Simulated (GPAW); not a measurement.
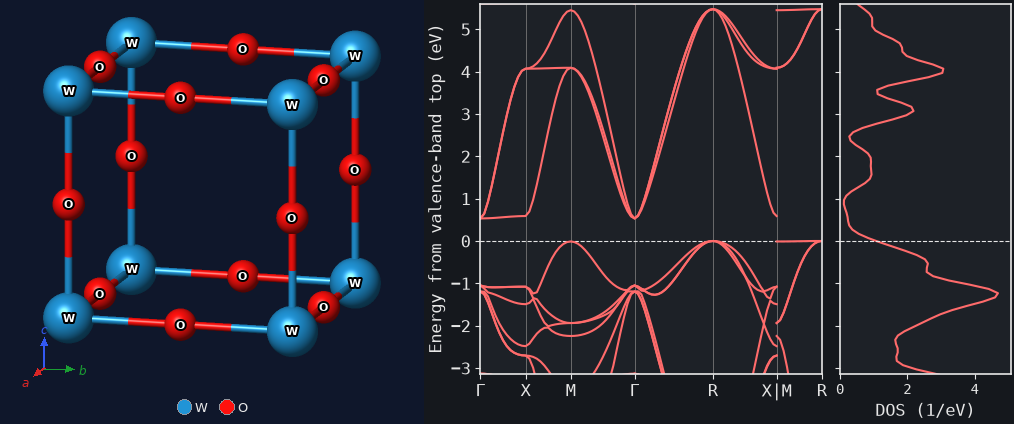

Band structure and density of states, beside the structure. Energies are counted from the top of the valence band. The DOS curve is built from the levels of the k mesh with Gaussians 0.55 eV wide, which also blur the band edges; ripples of that width can come from the mesh.

System: WO₃, space group Pm-3m (No. 221), 4 atoms in the cell; cubic a = 3.806 Å.

Method: PBEsol, PAW data sets generated in the run's folder for this functional, no spin polarisation, no spin-orbit coupling, 7×7×7 k mesh, 800 eV cutoff (GPAW).

### What does the band structure say about the gap?

A semiconductor. The gap along this path is 0.53 eV and indirect, from the valence-band top at R to the conduction-band bottom at Γ; the smallest direct gap is 1.58 eV, at Γ. At X the lowest conduction band lies only 0.06 eV higher. At M the top valence band lies only 0.01 eV lower.

### Where is the tallest peak of the filled states in the window?

Within the window shown, the tallest peak of the filled states lies 1.2 eV under the valence-band top, at about 4.7 states per eV and cell.

### What are the direct gaps at X, M and Γ?

The direct gaps are 1.67 eV at X, 4.10 eV at M and 1.58 eV at Γ.

### How much do the top valence band and the lowest conduction band disperse along the path?

The top valence band spans 1.2 eV and the lowest conduction band 4.9 eV.

Spin-orbit coupling is left out, which matters for W. LDA, GGA and most meta-GGA functionals understate gaps. The usual form of WO3 is monoclinic.

Cost: a run of the PBEsol band structure behind this (4 atoms in its input) took 56 s of wall time on one thread of Intel Xeon 6975P-C (Granite Rapids). The host was shared with other jobs.
